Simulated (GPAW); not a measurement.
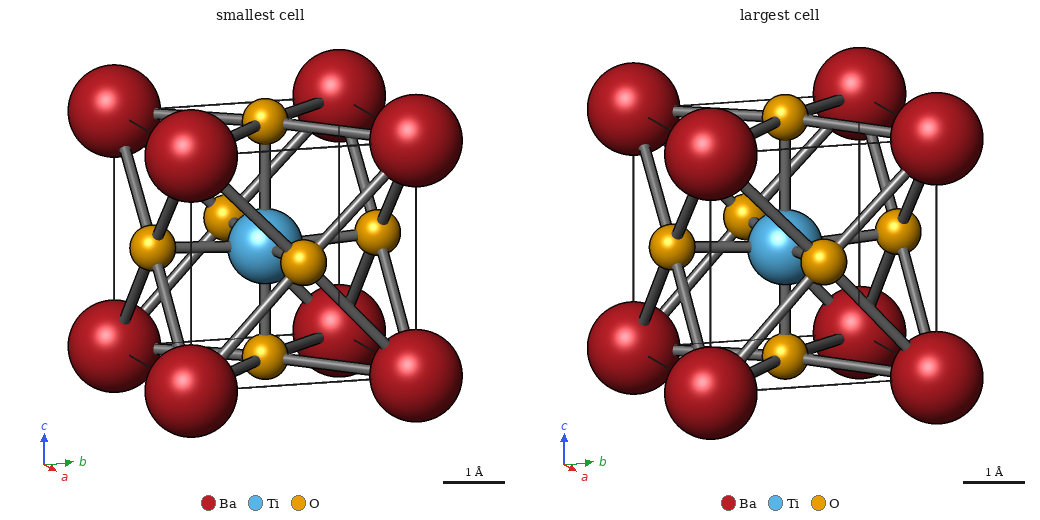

BaTiO₃, space group P4mm (No. 99), relaxed (cell and atoms, zero pressure) with five choices of dispersion term on top of PBEsol; the smallest and the largest of the relaxed conventional cells are drawn to one scale (sticks follow a distance rule). The start was a structure as deposited in the Crystallography Open Database.

Alike in all runs: GPAW 26.7.0; functional PBEsol; potentials PAW data sets generated in the run's folder for this functional; cutoff 800 eV; k mesh 5 × 5 × 5 on the run's cell of 5 atoms; occupations fermi-dirac, width 0.05 eV; no spin polarisation; no spin-orbit coupling.

```tsv
level	volume (Å³/atom)	a (Å)	c (Å)	gap (eV)
D3(BJ)	12.44	3.949	3.988	2.00
D4	12.58	3.959	4.013	2.00
D3(BJ)-ATM	?	?	?	?
none	12.76	3.968	4.053	1.99
D3	12.57	3.959	4.011	2.00
```

Question: Fill in the row of D3(BJ)-ATM.

Answer: Volume 12.48 Å³/atom; a 3.953 Å; c 3.992 Å; gap 2.00 eV. That is between D3(BJ) and D3 in volume.

Question: Order the levels by the relaxed volume, smallest first.

Answer: D3(BJ) (12.44 Å³/atom), D3(BJ)-ATM (12.48 Å³/atom), D3 (12.57 Å³/atom), D4 (12.58 Å³/atom), none (12.76 Å³/atom). Rows within a few tenths of a per cent can't be told apart.

Gaps are the least found on the k-mesh, which misses some points of high symmetry; where the band edges lie there, the true gap is smaller, at times by an eV.

Caveat: later steps reuse the first step's grids.

Timing: 5 timed runs behind this (inputs of 5 atoms) took 5.4 to 9.5 min of wall time each (median 7.8 min), on one thread of Arm Neoverse V1. Among them: PBEsol+D3(BJ) cell relaxation, 5.8 min; PBEsol+D3 cell relaxation, 7.8 min; PBEsol+D4 cell relaxation, 8.1 min; PBEsol cell relaxation, 9.5 min. Each time covers all that its run computed. The hosts were shared with other jobs, which can slow a run.
